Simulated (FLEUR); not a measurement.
**ScB2: 7 runs along one coordinate**

System: ScB2 (P6/mmm, 3 atoms in the cell).
Method: Kohn-Sham DFT of a periodic cell, PBE, all-electron, no spin polarisation (FLEUR MaX-R8.1 (later development tree)).

The 7 runs differ only in the geometry, by an even scaling of the cell at fixed fractional positions. The structure derives from an entry of the Crystallography Open Database.

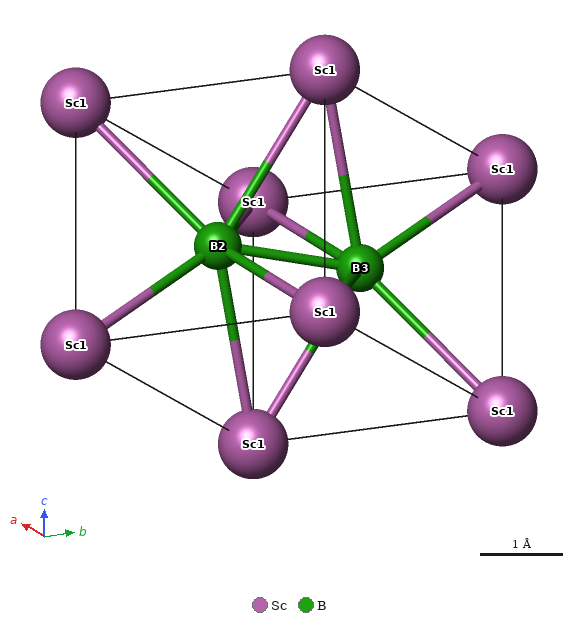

Figure 1. The structure of run 4 (ball-and-stick view of the cell of the calculation, seen at an oblique angle; atoms are numbered from 1 in the order of the input).

**Input of run 4**
```
<?xml version="1.0" encoding="UTF-8" standalone="no"?>
<fleurInput fleurInputVersion="0.39">
   <comment>
      ScB2                                                                                                
   </comment>
   <calculationSetup>
      <cutoffs Kmax="4.68" Gmax="14.5" GmaxXC="14.5" numbands="0"/>
      <scfLoop itmax="60" minDistance="0.00001" maxIterBroyd="15" imix="Anderson" alpha="0.05" precondParam="0.0" spinf="2.0" sdNocoIR="T"/>
      <coreElectrons ctail="T" frcor="F" kcrel="0" coretail_lmax="0"/>
      <xcFunctional name="pbe" relativisticCorrections="F"/>
      <magnetism jspins="1"/>
      <soc l_soc="F" theta="0.0" phi="0.0" spav="F"/>
      <expertModes spex="0" secvar="F"/>
      <geometryOptimization l_f="T" forcealpha="1.0" forcemix="BFGS" epsdisp="0.0005" epsforce="0.0002"/>
      <ldaU l_linMix="F" mixParam="0.05" spinf="1.0"/>
   </calculationSetup>
   <cell>
      <bzIntegration valenceElectrons="17.0" mode="hist" fermiSmearingEnergy="0.00183747">
         <kPointListSelection listName="default-1"/>
         <!-- k-points included here -->
         <xi:include xmlns:xi="http://www.w3.org/2001/XInclude" href="kpts.xml"> </xi:include>
      </bzIntegration>
      <!-- symmetry operations included here -->
      <xi:include xmlns:xi="http://www.w3.org/2001/XInclude" href="sym.xml"> </xi:include>
      <bulkLattice scale="1.0">
         <bravaisMatrix>
            <row-1>    5.9526372924899995     0.0000000000000000     0.0000000000000000</row-1>
            <row-2>   -2.9763186462449998     5.1551351147713103     0.0000000000000000</row-2>
            <row-3>    0.0000000000000000     0.0000000000000000     6.6518359585919997</row-3>
         </bravaisMatrix>
      </bulkLattice>
   </cell>
   <atomSpecies>
      <species name="Scandium (Sc)" element="Sc" atomicNumber="21">
         <mtSphere radius="2.66" gridPoints="879" logIncrement="0.014"/>
         <atomicCutoffs lmax="11" lnonsphr="8"/>
         <electronConfig flipSpins="F">
            <coreConfig>(1s1/2) (2s1/2) (2p1/2) (2p3/2)</coreConfig>
            <valenceConfig>(3s1/2) (3p1/2) (3p3/2) (4s1/2) (3d3/2) (3d5/2)</valenceConfig>
            <stateOccupation state="(3d3/2)" spinUp="0.200000" spinDown="0.200000"/>
            <stateOccupation state="(3d5/2)" spinUp="0.300000" spinDown="0.300000"/>
         </electronConfig>
         <energyParameters s="4" p="4" d="3" f="4"/>
         <lo type="SCLO" l="0" n="3" eDeriv="0"/>
         <lo type="SCLO" l="1" n="3" eDeriv="0"/>
         <lo type="SCLO" l="1" n="3" eDeriv="1"/>
         <lo type="SCLO" l="2" n="3" eDeriv="2"/>
         <lo type="SCLO" l="3" n="4" eDeriv="2"/>
      </species>
      <species name="Boron (B)" element="B" atomicNumber="5">
         <mtSphere radius="1.54" gridPoints="527" logIncrement="0.019"/>
         <atomicCutoffs lmax="8" lnonsphr="6"/>
         <electronConfig flipSpins="F">
            <coreConfig>(1s1/2)</coreConfig>
            <valenceConfig>(2s1/2) (2p1/2) (2p3/2)</valenceConfig>
            <stateOccupation state="(2p1/2)" spinUp="0.166667" spinDown="0.166667"/>
            <stateOccupation state="(2p3/2)" spinUp="0.333333" spinDown="0.333333"/>
         </electronConfig>
         <energyParameters s="2" p="2" d="3" f="4"/>
         <lo type="SCLO" l="0" n="2" eDeriv="2"/>
         <lo type="SCLO" l="1" n="2" eDeriv="2"/>
         <lo type="SCLO" l="2" n="3" eDeriv="2"/>
      </species>
   </atomSpecies>
   <atomGroups>
      <atomGroup species="Scandium (Sc)">
         <relPos label="                   1">.0000000000 .0000000000 .0000000000</relPos>
         <force calculate="T" relaxXYZ="TTT"/>
      </atomGroup>
      <atomGroup species="Boron (B)">
         <relPos label="                   2">-1.000/3.000 1.000/3.000 1.000/2.000</relPos>
         <relPos label="                   3">1.000/3.000 -1.000/3.000 1.000/2.000</relPos>
         <force calculate="T" relaxXYZ="TTT"/>
      </atomGroup>
   </atomGroups>
   <output dos="F" band="F" slice="F">
      <checks vchk="F" cdinf="F"/>
      <bandDOS minEnergy="-.5*Htr" maxEnergy="0.5*Htr" sigma="0.015" storeEVData="T"/>
      <vacuumDOS vacdos="F" integ="F" star="F" nstars="0" locx1="0.0" locy1="0.0" locx2="0.0" locy2="0.0" nstm="0" tworkf="0.0"/>
      <unfoldingBand unfoldBand="F" supercellX="1" supercellY="1" supercellZ="1"/>
      <plotting iplot="0" polar="F">
         <plot TwoD="T" vec1="  1.0  0.0  0.0" vec2="  0.0  1.0  0.0" vec3="  0.0  0.0  1.0" zero="  0.0  0.0  0.0" file="plot"/>
      </plotting>
      <chargeDensitySlicing numkpt="0" minEigenval="0.0" maxEigenval="0.0" nnne="0" pallst="F"/>
      <specialOutput eonly="F"/>
      <moessbauerParams electricFieldGradient="T" isomerShift="T" coreHyperfine="T" valenceHyperfine="T"/>
      <magneticCircularDichroism mcd="F" energyLo="-10.0" energyUp="0.0"/>
   </output>
  <!-- We include the file relax.xml here to enable relaxations (see documentation) -->
  <xi:include xmlns:xi="http://www.w3.org/2001/XInclude" href="relax.xml"> <xi:fallback/> </xi:include>
</fleurInput>
```

Command:
```bash
inpgen -f crystal.txt -profile fastHighL; fleur_MPI
```

Lattice vectors (Å) and fractional positions of run 4:
```
   3.150000    0.000000    0.000000
  -1.575000    2.727980    0.000000
   0.000000    0.000000    3.520000
Sc  0.000000  0.000000  0.000000
B   0.666667  0.333333  0.500000
B   0.333333  0.666667  0.500000
```

Run 6 has the same physical settings and fractional positions; its lattice vectors (Å) are:
```
   3.191452    0.000000    0.000000
  -1.595726    2.763879    0.000000
   0.000000    0.000000    3.566321
```

**Results, with one run withheld**

```csv
run,volume per atom (Å³),"free energy per atom, from the lowest run given (meV)"
1,9.478,20.87
2,9.679,8.28
3,9.881,1.51
4,10.083,0.00
5,10.284,3.27
6,10.486,?
7,10.688,22.45
```

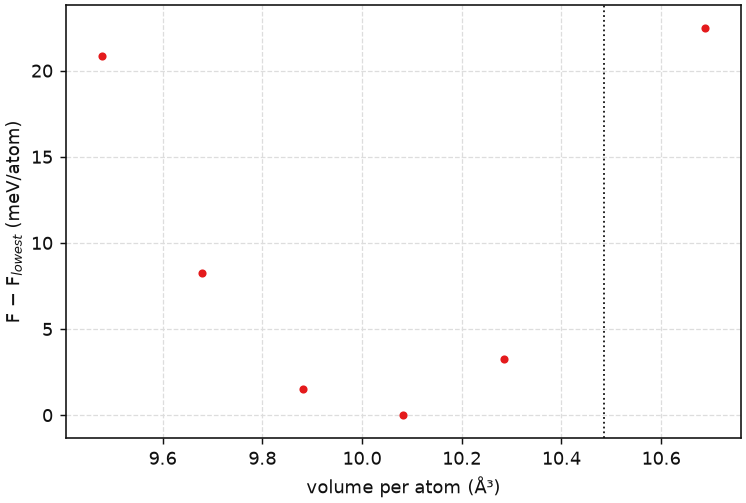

Figure 2. Free energy per atom of the runs given; the dotted line marks run 6.

Fit the runs given and predict run 6.

A cubic polynomial in V^(−2/3) (the Birch–Murnaghan form), fitted to the 6 runs given, misses them by at most 0.01 meV per atom. With x = V^(−2/3) − 0.21541 Å⁻², it reads F = −0.0032551 + 334.69 x + 2.9444e+05 x² − 31787 x³ (meV per atom). At run 6 it gives 10.89 meV per atom, and the run itself gives 10.90. The fit has its minimum at 10.042 Å³ per atom, where V d²F/dV² gives 193 GPa. Cell shape and fractional positions are held, so this is the stiffness under even scaling; the relaxed bulk modulus wasn't computed.

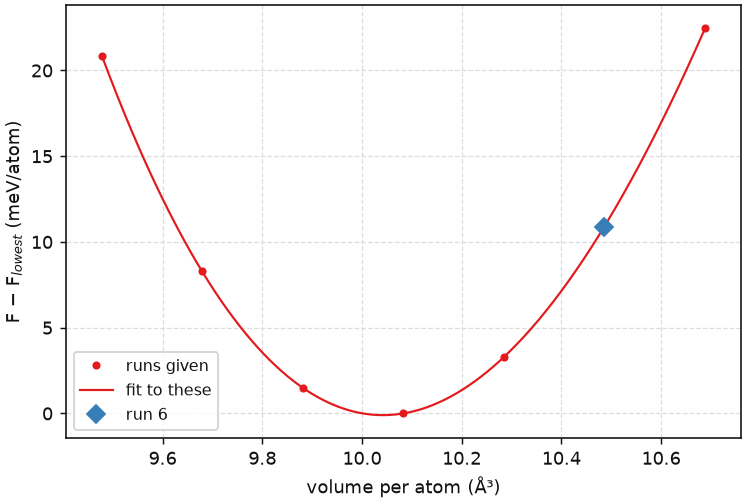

Figure 3. The fit and the withheld run.

**End of the output (run 6)**
```
[...]

 Iteration:    10   Distance:       0.00815803 me/bohr^3
Nuclear radius smaller than smallest radial mesh point for atom type 2 -- skipping its core isomer shift
Nuclear radius smaller than smallest radial mesh point for atom type 2 -- skipping its isomer shift

 Iteration:    11   Distance:       0.00375852 me/bohr^3
Nuclear radius smaller than smallest radial mesh point for atom type 2 -- skipping its core isomer shift
Nuclear radius smaller than smallest radial mesh point for atom type 2 -- skipping its isomer shift

 Iteration:    12   Distance:       0.00034814 me/bohr^3
Nuclear radius smaller than smallest radial mesh point for atom type 2 -- skipping its core isomer shift
Nuclear radius smaller than smallest radial mesh point for atom type 2 -- skipping its isomer shift

 Iteration:    13   Distance:       0.00044968 me/bohr^3
Nuclear radius smaller than smallest radial mesh point for atom type 2 -- skipping its core isomer shift
Nuclear radius smaller than smallest radial mesh point for atom type 2 -- skipping its isomer shift

 Iteration:    14   Distance:       0.00004051 me/bohr^3
Nuclear radius smaller than smallest radial mesh point for atom type 2 -- skipping its core isomer shift
Nuclear radius smaller than smallest radial mesh point for atom type 2 -- skipping its isomer shift

 Iteration:    15   Distance:       0.00002709 me/bohr^3
Nuclear radius smaller than smallest radial mesh point for atom type 2 -- skipping its core isomer shift
Nuclear radius smaller than smallest radial mesh point for atom type 2 -- skipping its isomer shift

 Iteration:    16   Distance:       0.00002500 me/bohr^3
Nuclear radius smaller than smallest radial mesh point for atom type 2 -- skipping its core isomer shift
Nuclear radius smaller than smallest radial mesh point for atom type 2 -- skipping its isomer shift

 Iteration:    17   Distance:       0.00000608 me/bohr^3

 ********************************************************************
 Run finished successfully
 Stop message:
   all done
 ********************************************************************
```

Wall times with 3 atoms in the input: PBE equation of state (6 runs), 53 to 70 s each; PBE single point, 1.9 min. They ran on one thread of Arm Neoverse V1. This isn't a like-for-like benchmark. The hosts were shared with other jobs.
